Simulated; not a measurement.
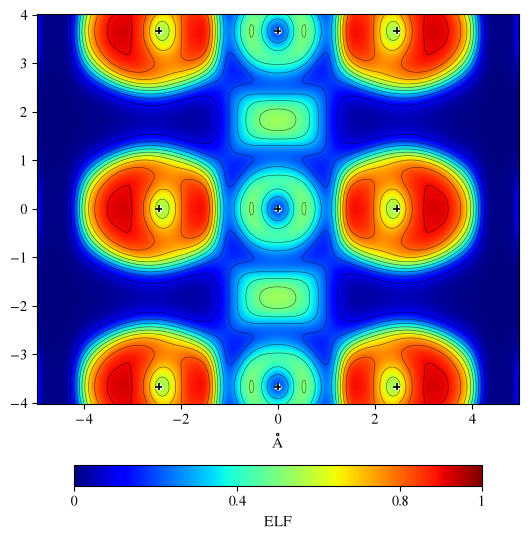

The electron localisation function on a plane through atoms (crosses mark nuclei in the plane).

Method: Kohn-Sham DFT of a periodic cell, PBE, all-electron PAW datasets made for the crystal.

Candidates:
A. HPbNO₄, a = 3.86 Å, b = 5.54 Å, c = 6.06 Å, α = 106.62°, β = 93.97°, γ = 90.45°. Space group P1; a generated structure, not necessarily the stable one.
B. WS₂, a = 2.59 Å, b = 2.59 Å, c = 9.23 Å, α = 90.00°, β = 90.00°, γ = 90.00°. Space group P4/mmm; a generated structure, not necessarily the stable one.
C. Si₂Mo, a = 3.20 Å, b = 3.20 Å, c = 7.86 Å, α = 90.00°, β = 90.00°, γ = 90.00°. Space group I4/mmm; computed pressure about 2 GPa in this cell.

> Which system is this?

Candidate B: WS₂ on the (11̄0) plane of the conventional cell, which holds W and S. W–S (2.45 Å): the ELF peaks at about 0.90 in the valence shell of S, 0.9 Å from its nucleus, and is about 0.50 at the midpoint.

Time and hardware: 3 timed runs behind this (inputs of 3 to 7 atoms) needed 7.6 to 44 s of wall time each, on 2 to 8 threads of various AMD EPYC and Intel Xeon processors. The hosts were shared with other jobs. The program was a development build.
